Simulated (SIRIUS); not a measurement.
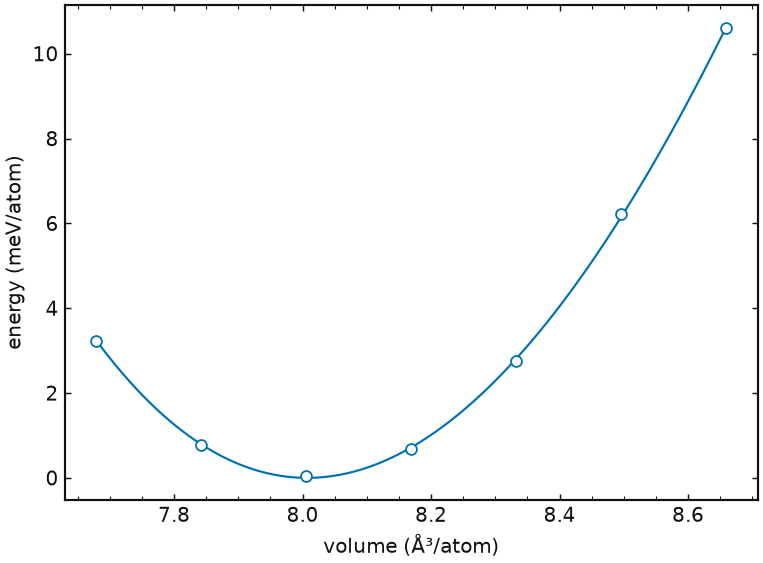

The plot gives the computed energy against volume.

Calculation (SIRIUS 7.12.0): all-electron LAPW DFT, no spin polarisation; energies at scaled volumes of the given cell, shape and fractions fixed, counted from the fit's minimum, third-order Birch-Murnaghan fit. Level: PBEsol.

> For which of these solids was it computed?
A. LiF, Fm-3m (No. 225)
B. CdS, P6_3mc (No. 186)
C. Au, Fm-3m (No. 225)

A, LiF: energy from 0.05 meV/atom to 10.60 meV/atom, V0 8.007 Å³/atom, B0 72.4 GPa. The others give: CdS, energy from 0.14 meV/atom to 25.03 meV/atom, V0 24.69 Å³/atom, B0 61.1 GPa; Au, energy from 0.76 meV/atom to 50.86 meV/atom, V0 17 Å³/atom, B0 178 GPa.

For Au, limits of the calculation: spin-orbit coupling left out, heavy elements.

For CdS, limits of the calculation: the atomic fractions, and in a volume scan the shape, are frozen while scaling, which makes layered, chain and framework solids too stiff.

Cost: 3 timed runs behind this (PBEsol equation of state) took 3.4 to 19 min of wall time each, on one thread of Arm Neoverse V1 or Intel Xeon Platinum 8259CL (Skylake/Cascade Lake). The hosts were shared, so the times are rough.
